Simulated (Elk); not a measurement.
**Energy of Ti along an even scaling of the cell**

System: Ti (2 atoms in the cell).
Method: Kohn-Sham DFT of a periodic cell, LDA, APW+lo converged, no spin polarisation (Elk 11.2.3 (patched build)).

The 7 runs differ only in the geometry, by an even scaling of the cell at fixed fractional positions. The structure derives from an entry of the Crystallography Open Database.

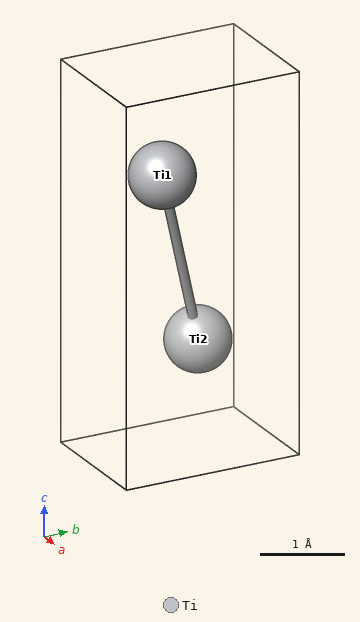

Figure 1. The structure of run 4 (ball-and-stick view of the cell of the calculation, seen slightly off an axis; atoms are numbered from 1 in the order of the input). An atom can appear more than once, as a periodic image.

## Input of run 4
```
tasks
  0

xctype
  3

rgkmax
  10.0

gmaxvr
  20.0

lmaxapw
  10

lmaxo
  10

nrmtscf
  1.5

nxlo
  2

lorbcnd
  .true.

nempty
  8

epspot
  1e-06

epsengy
  1e-05

maxscl
  120

stype
  3

swidth
  0.001837466

tforce
  .true.

sppath
  './'

avec
  5.57469206765 0.00000000000 0.00000000000
  -2.78734603382 4.82782494892 0.00000000000
  0.00000000000 0.00000000000 8.84391826325

atoms
  1
  'Ti.in'
  2
  0.6666666667 0.3333333333 0.7500000000   0.000 0.000 0.000
  0.3333333333 0.6666666667 0.2500000000   0.000 0.000 0.000

ngridk
  10 10 6
```

Command:
```bash
OMP_NUM_THREADS=2 elk
```

Lattice vectors (Å) and fractional positions of run 4:
```
   2.950000    0.000000    0.000000
  -1.475000    2.554775    0.000000
   0.000000    0.000000    4.680000
Ti  0.666667  0.333333  0.750000
Ti  0.333333  0.666667  0.250000
```

Run 3 differs from it as follows:
```diff
-  5.57469206765 0.00000000000 0.00000000000
-  -2.78734603382 4.82782494892 0.00000000000
-  0.00000000000 0.00000000000 8.84391826325
+  5.53727689955 0.00000000000 0.00000000000
+  -2.76863844987 4.79542246286 0.00000000000
+  0.00000000000 0.00000000000 8.78456131863
```

## Results, with one run withheld

| run | volume per atom (Å³) | free energy per atom, from the lowest run given (meV) |
| --- | --- | --- |
| 1 | 16.577 | 0.00 |
| 2 | 16.930 | 10.32 |
| 3 | 17.283 | ? |
| 4 | 17.636 | 44.95 |
| 5 | 17.988 | 68.40 |
| 6 | 18.341 | 95.44 |
| 7 | 18.694 | 125.72 |

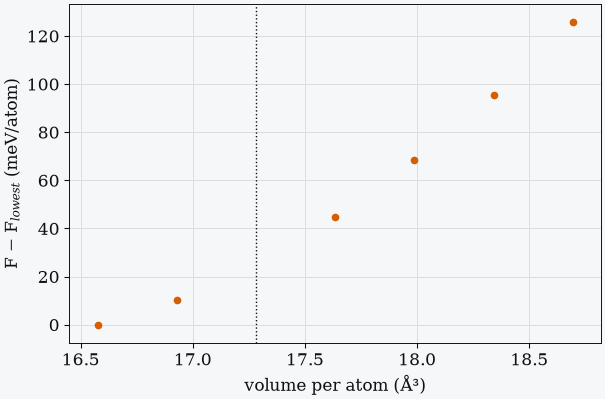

Figure 2. Free energy per atom of the runs given; the dotted line marks run 3.

What should run 3 give?

A cubic polynomial in V^(−2/3) (the Birch–Murnaghan form), fitted to the 6 runs given, misses them by at most 0.02 meV per atom. With x = V^(−2/3) − 0.14742 Å⁻², it reads F = 46.89 − 11161 x + 6.0301e+05 x² − 6.7032e+05 x³ (meV per atom). At run 3 it gives 25.45 meV per atom, and the run itself gives 25.45. The fit has no minimum inside this range.

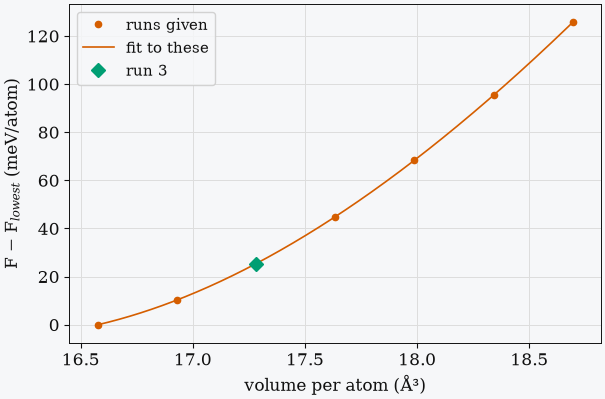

Figure 3. The fit and the withheld run.

## End of the output (run 3)
```
[...]
 electron entropic           :    -0.75332636479492E-03
 total energy                :     -1704.0141563733



Charges :
 core                        :    20.00000000
 valence                     :    24.00000000
 interstitial                :    3.230410610
 muffin-tins (core leakage)
  species : 1 (Ti)
   atom 1                    :    20.38479469     ( -0.7573392740E-06)
   atom 2                    :    20.38479469     ( -0.7573392740E-06)
 total in muffin-tins        :    40.76958939
 total calculated charge     :    43.99999860
 total charge                :    44.00000000
 error                       :   0.1398509909E-05

┌──────────────────────────────┐
│ Self-consistent loop stopped │
└──────────────────────────────┘

Wrote STATE.OUT

Forces :
 species :    1 (Ti)
  atom :    1
   Hellmann-Feynman          :    -0.00000000   -0.00000000    0.00000000
   IBS                       :     0.00000000    0.00000000   -0.00000000
   total force               :     0.00000000   -0.00000000   -0.00000000
   total magnitude           :     0.00000000
  atom :    2
   Hellmann-Feynman          :    -0.00000000    0.00000000    0.00000000
   IBS                       :     0.00000000   -0.00000000    0.00000000
   total force               :    -0.00000000    0.00000000    0.00000000
   total magnitude           :     0.00000000
```

Run times: 7 timed runs behind this (LDA equation of state; inputs of 2 atoms) needed 58 to 68 s of wall time each (median 61 s), on 2 threads of Arm Neoverse V2. The hosts were shared with other jobs.
